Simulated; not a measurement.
System: Ca₃GeN, space group Pm-3m (No. 221).

Structure:
```yaml
crystal:
  lattice:
    - [4.75730, 0.00000, 0.00000]
    - [0.00000, 4.75730, 0.00000]
    - [0.00000, 0.00000, 4.75730]
  atoms:
    - { symbol: Ca, position: [0.00000, 0.50000, 0.50000] }
    - { symbol: Ca, position: [0.50000, 0.00000, 0.50000] }
    - { symbol: Ca, position: [0.50000, 0.50000, 0.00000] }
    - { symbol: Ge, position: [0.00000, 0.00000, 0.00000] }
    - { symbol: N, position: [0.50000, 0.50000, 0.50000] }
```

Computed with an electronic-structure code: all atoms of one element of a crystal moved along a line, all else fixed, by plane-wave density functional theory with PAW datasets, free energies less that of the undisturbed cell, pressure positive in compression; scalar-relativistic. Level: r2SCAN, no spin polarisation.

wave cutoff 500 eV; k mesh 10×10×10; occupations Gaussian; smearing width 0.15 eV; k shift (0, 0, 0) (mesh steps); start as given; moved element Ge; direction (0.7071, 0.7071, 0) (Cartesian unit vector).

What does the calculation give for the energy change, force along the direction (sum over moved atoms) and pressure against displacement? The displacement takes the values −0.500, −0.250, 0.000, 0.375 Å.

The energy rises on both sides of the starting structure, which is therefore the lowest of these points. The energy change is 0.3634 eV/cell at displacement −0.500 Å and 0.1977 eV/cell at 0.375 Å; the lowest computed point is at displacement 0.000 Å (0.0000 eV/cell), and no other minimum shows. The force along the direction (sum over moved atoms) falls from 1.57 eV/Å at displacement −0.500 Å to −1.10 eV/Å at 0.375 Å, and changes sign near 0.00 Å. The pressure goes from 2.937 GPa at displacement −0.500 Å to 2.239 GPa at 0.375 Å, not monotonically, with a low of 1.371 GPa at 0.000 Å.

```
displacement (Å)  energy change (eV/cell)  force along the direction (sum over moved atoms) (eV/Å)  pressure (GPa)
          -0.500                   0.3634                                                     1.57           2.937
          -0.250                   0.0859                                                     0.70           1.752
           0.000                   0.0000                                                     0.00           1.371
           0.375                   0.1977                                                    -1.10           2.239
```

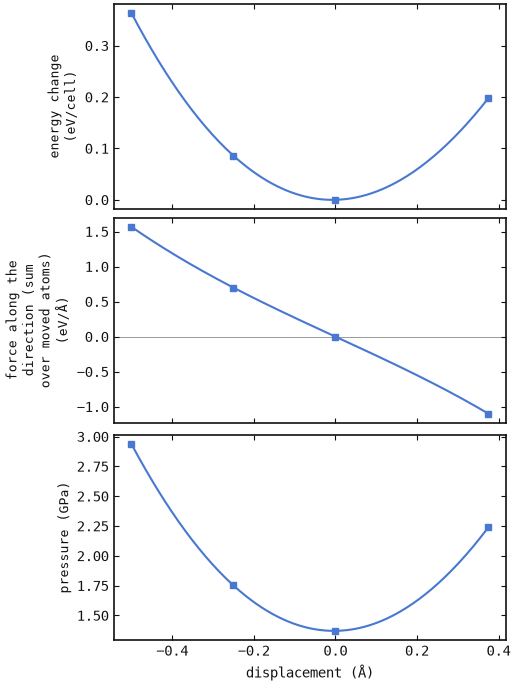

Note: no spin polarisation, a magnetic state may lie lower; reference crystal is not relaxed.

Timing: 4 of the runs behind this (r2SCAN single point; inputs of 5 atoms) needed 27 s to 3 min of wall time each, on one thread of Arm Neoverse V1 or Arm Neoverse V2. Launch command: `dft run input.yaml --threads 1 --pin off --max-ram 2560MiB --backend cpu --events-out ev --progress --plain --runs-dir out`. The hosts were shared, so the times are rough. The program was a development build.
